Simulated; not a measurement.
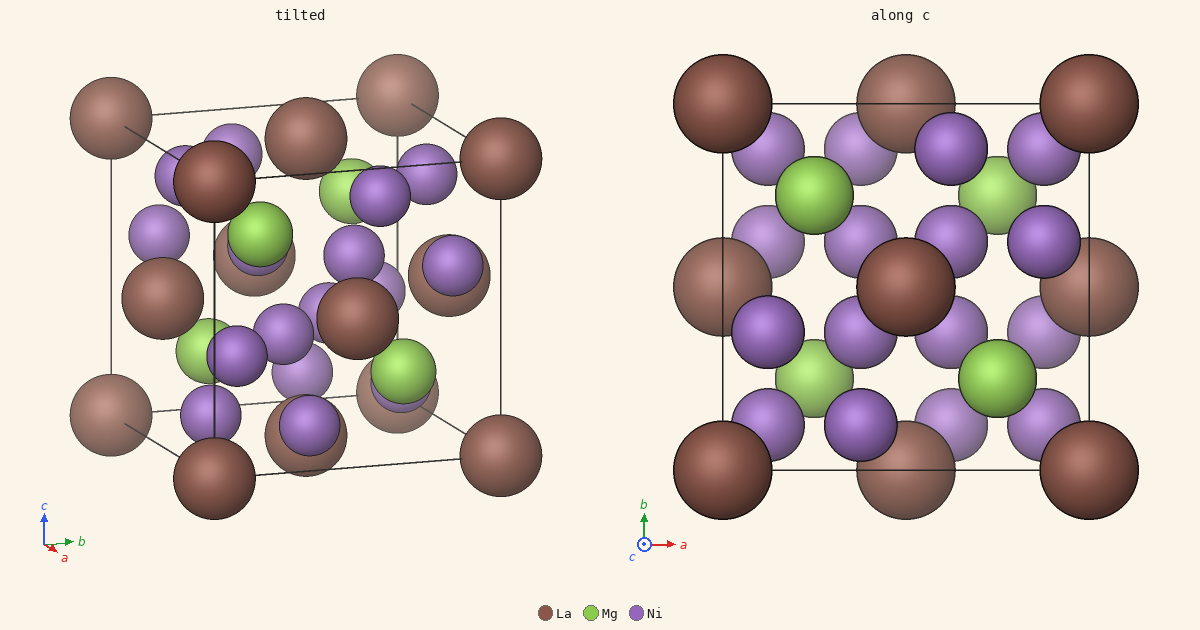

Crystal structure, spheres-only style, seen slightly off an axis and along the c axis. The lines enclose the conventional unit cell; boundary atoms appear with their images.

LaMgNi$_{4}$, space group F-43m (No. 216), a = 7.146 Å, b = 7.146 Å, c = 7.146 Å, α = 90.00°, β = 90.00°, γ = 90.00°. Provenance: a structure listed in the Materials Project. Earlier steps of the study, as a rule a relaxation of our own, may have changed the cell and positions, so they can lie some per cent off the listed ones. An electronic-structure calculation with the program was run on it.

This one geometry was computed with an electronic-structure code (DFT, plane waves, PAW) at four levels of theory: PBE with spin-orbit coupling, r2SCAN, PBEsol and LDA.

> Which level gives the highest pressure at this volume, and what does that say about its equilibrium volume?

Highest: PBE with spin-orbit coupling (0.0 GPa), which points to the largest equilibrium volume. Lowest, with the smallest volume: LDA (-9.7 GPa). Levels within 0.5 GPa of each other can't be told apart.

> How does the band gap change with the level of theory?

All levels give a metal.

> Collect the results in a table.

| level | cutoff (eV) | k-mesh of the run's cell | gap (eV) | pressure (GPa) | absolute moment (μB/atom) |
| --- | --- | --- | --- | --- | --- |
| PBE with spin-orbit coupling | 420 | 8×8×8 | metal | 0.0 | 0.09 |
| r2SCAN | 500 | 8×8×8 | metal | -3.1 | 0.21 |
| PBEsol | 420 | 8×8×8 | metal | -5.6 | 0.09 |
| LDA | 420 | 8×8×8 | metal | -9.7 | 0.07 |

Gaps are taken on the k-mesh, the band path or extra points of each run.

Wall-clock times with 6 atoms in the input: PBEsol single point, 25 s; LDA single point, 26 s; r2SCAN single point, 79 s; PBE single point with spin-orbit coupling, 5.9 min. They ran on 4 threads of Arm Neoverse N1. Launch command: `dft run input.yaml --threads 4 --pin off --max-ram 7168MiB --backend cpu --events-out ev --progress --plain --runs-dir out`. The times give a sense of scale, and aren't a controlled comparison. The hosts were shared with other jobs. The program was a development build.
